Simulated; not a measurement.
## A series of single points on CsCdCl$_{3}$

System: CsCdCl$_{3}$ (P4mm, 5 atoms in the cell).
Method: DFT r2SCAN, scalar-relativistic, plane waves, PAW, no spin polarisation.

The 7 runs differ only in the geometry, by a shift of atoms along one path in a fixed cell. The shift s is measured from run 4: Cl4 moves along the Cartesian direction (1.00, 0.00, 0.00), and Cl3 and Cl5 with it in fixed proportion. The structure derives from an entry of the Crystallography Open Database.

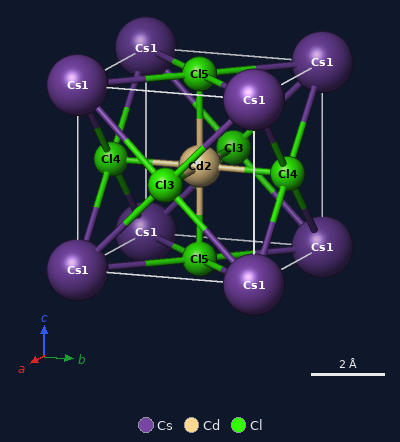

Figure 1. The structure of run 4 (ball-and-stick view of the cell of the calculation, seen slightly off an axis; atoms are numbered from 1 in the order of the input). An atom can appear more than once, as a periodic image.

**Input of run 4**
```yaml
crystal:
  lattice:
    - [5.2, 0.0, 0.0]
    - [0.0, 5.2, 0.0]
    - [0.0, 0.0, 5.2]
  atoms:
    - { symbol: Cs, position: [0.0, 0.0, 0.0] }
    - { symbol: Cd, position: [0.5, 0.5, 0.5] }
    - { symbol: Cl, position: [0.0072115385, 0.5, 0.5] }
    - { symbol: Cl, position: [0.5072115385, 0.0, 0.5] }
    - { symbol: Cl, position: [0.5072115385, 0.5, 0.0] }
basis:
  ecutwfc: 500
kpoints:
  mp_grid: { grid: [6, 6, 6] }
hamiltonian:
  xc: r2scan
scf:
  occupations: { method: gaussian, width: 0.05 }
output:
  forces: true
  stress: true
  eigenvalues: true
```

Command:
```bash
dft run input.yaml --threads 1 --pin off --max-ram 2560MiB --backend cpu --events-out ev --progress --plain --runs-dir out
```

Lattice vectors (Å) and fractional positions of run 4:
```
   5.200000    0.000000    0.000000
   0.000000    5.200000    0.000000
   0.000000    0.000000    5.200000
Cs  0.000000  0.000000  0.000000
Cd  0.500000  0.500000  0.500000
Cl  0.007212  0.500000  0.500000
Cl  0.507212  0.000000  0.500000
Cl  0.507212  0.500000  0.000000
```

Run 2 differs from it as follows:
```diff
-    - { symbol: Cl, position: [0.0072115385, 0.5, 0.5] }
-    - { symbol: Cl, position: [0.5072115385, 0.0, 0.5] }
-    - { symbol: Cl, position: [0.5072115385, 0.5, 0.0] }
+    - { symbol: Cl, position: [-0.0096153846, 0.5, 0.5] }
+    - { symbol: Cl, position: [0.4903846154, 0.0, 0.5] }
+    - { symbol: Cl, position: [0.4903846154, 0.5, 0.0] }
```

**Results, with one run withheld**

```tsv
run	shift s of Cl4 (Å)	free energy per atom, from the lowest run given (meV)	pressure (GPa)	gap on the mesh (eV)	force along the path (eV/Å)
1	−0.1375	4.58	1.44	2.57	0.502
2	−0.0875	?	?	?	?
3	−0.0125	0.00	1.29	2.55	−0.119
4	0.0000	0.37	1.30	2.55	−0.179
5	0.0250	1.58	1.34	2.55	−0.303
6	0.0375	2.42	1.37	2.56	−0.367
7	0.0500	3.42	1.40	2.56	−0.433
```

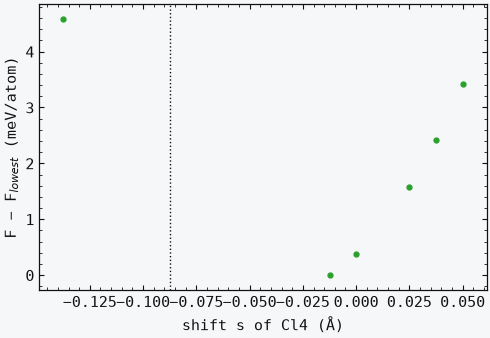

Figure 2. Free energy per atom of the runs given; the dotted line marks run 2.

Estimate the energy of run 2 from the others.

A cubic polynomial in the coordinate, fitted to the 6 runs given, misses them by under 0.01 meV per atom. With x = s + 0.0063, it reads F = 0.16427 + 29.606 x + 495.54 x² + 101.77 x³ (meV per atom). At run 2 it gives 0.97 meV per atom, and the run itself gives 0.90. The slope of the fit gives a force −dF/ds of 0.244 eV/Å along the path (summed over the atoms that move), and the printed forces give 0.241 eV/Å. The fit has its minimum at s = −0.0365 Å.

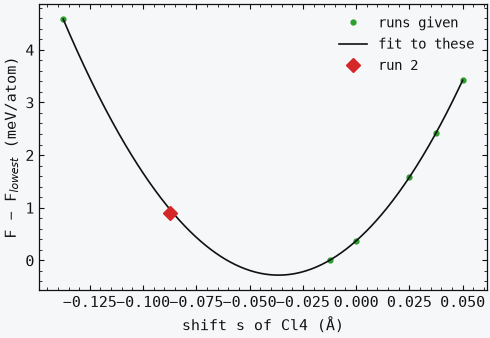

Figure 3. The fit and the withheld run.

**Output, shortened to warnings, some set-up lines, iterations and results (run 2)**
```
Basis set: ecut = 500 eV, 3575 PW (Γ), exchange–correlation on 160×160×160 points (64 copies of the dense FFT grid, shifted against one another)
Symmetry: 8 space group operations
k-points: 40 of 216 (time reversal used)
Initial density: superposition of atomic densities (neutral atoms: chi_scale 0, normalization atom), corrected by the library's trained network
[...]
SCF iter   1: F=—  HF=-17213.579057 eV  |F-HF|=—  |Δ(HF+E_count)|=         —  Δρ=5.07e-3  dr2=2.09e-2  dr2_τ=2.23e-2  ethr=1.77e-3  ⟨swp⟩=7.8  Hψ=5709  notcnv=0
SCF iter   2: F=—  HF=-17213.610217 eV  |F-HF|=—  |Δ(HF+E_count)|=   3.12e-2  Δρ=2.77e-3  dr2=5.68e-3  dr2_τ=6.27e-4  ethr=4.18e-5  ⟨swp⟩=2.0  Hψ=2466  notcnv=0  defer=40
SCF iter   3: F=—  HF=-17213.610417 eV  |F-HF|=—  |Δ(HF+E_count)|=   2.00e-4  Δρ=4.17e-4  dr2=1.82e-4  dr2_τ=2.54e-5  ethr=1.14e-5  ⟨swp⟩=2.0  Hψ=1640  notcnv=0
SCF iter   4: F=—  HF=-17213.610480 eV  |F-HF|=—  |Δ(HF+E_count)|=   6.33e-5  Δρ=1.05e-4  dr2=1.54e-5  dr2_τ=1.20e-6  ethr=3.65e-7  ⟨swp⟩=2.0  Hψ=2146  notcnv=0
SCF iter   5: F=—  HF=-17213.610468 eV  |F-HF|=—  |Δ(HF+E_count)|=   1.21e-5  Δρ=3.39e-5  dr2=1.59e-6  dr2_τ=1.12e-7  ethr=3.07e-8  ⟨swp⟩=2.5  Hψ=2198  notcnv=0
SCF iter   6: F=-17213.610468 eV  HF=-17213.610468 eV  |F-HF|=1.98e-8  |Δ(HF+E_count)|=   1.79e-7  Δρ=4.82e-6  dr2=7.82e-8  dr2_τ=4.14e-9  ethr=2.00e-10  ⟨swp⟩=4.7  Hψ=5749  …
SCF 1 converged in 6 iterations: F = -17213.610468 eV  dr2 = 7.82e-8
SCF converged after 6 iterations
Free energy (F): -17213.610468 eV
Harris-Foulkes:  -17213.610468 eV  (|F-HF|=1.98e-8)
Internal energy: -17213.610468 eV  (E = F + TS)
E sigma→0 (E₀):  -17213.610468 eV
Fermi energy:    4.851031 eV
--- Per-component energies (eV) ---
  E_band       = -658.836325
  E_kinetic    = 1132.548848
  E_local      = -5633.022198  (includes V_loc(G=0)·N_el)
  E_nonlocal   = 151.145643
  E_hartree    = 2502.316239
  E_xc         = -644.434973
  E_vxc        = -788.493020  (∫ρ·V_xc dr)
  E_paw        = -11201.189567  (= ΣΔE_a)
  E_vpaw       = -570.306436  (= ΣTr[D̂ρ^β])
  E_aug_tail   = 0.000118  (compensation charges beyond the density's cutoff)
  E_vtau       = 44.643691  (kinetic-family band-sum trace: ∫τ·v_τ [+ j·A + Jᵃ·Aᵃ] dr)
  E_ewald      = -3520.050466
  E_core_change = -0.924112  (= ΣΔE_core)
  E_smearing   = -0.000000  (= −TS)
  E_closure    = -0.000000  (closes the sum)
  Σ components = -17213.610468   (vs F -17213.610468, Δ=0.00e0)
--- Forces (eV/Å), atoms counted from 1 ---
  atom   1  Cs    -0.05138377     0.00000000     0.00000000
  atom   2  Cd    -0.18938638    -0.00000000     0.00000000
  atom   3  Cl     0.23325025    -0.00000000     0.00000000
  atom   4  Cl     0.00370170    -0.00000000     0.00000000
  atom   5  Cl     0.00370170    -0.00000000     0.00000000
  max |Σ_I F_I| component: 1.17e-4 eV/Å
--- Stress (GPa, compression-positive) ---
        1.396988       0.000000       0.000000
        0.000000       1.281489       0.000000
        0.000000       0.000000       1.281489
  P = ⅓ Tr σ = 1.3200 GPa (13.200 kbar)
```

Run times: 7 timed runs behind this (r2SCAN single point; inputs of 5 atoms) took 39 to 43 s of wall time each (median 40 s), on one thread of Arm Neoverse V1. The hosts were shared, and the program was a development build.
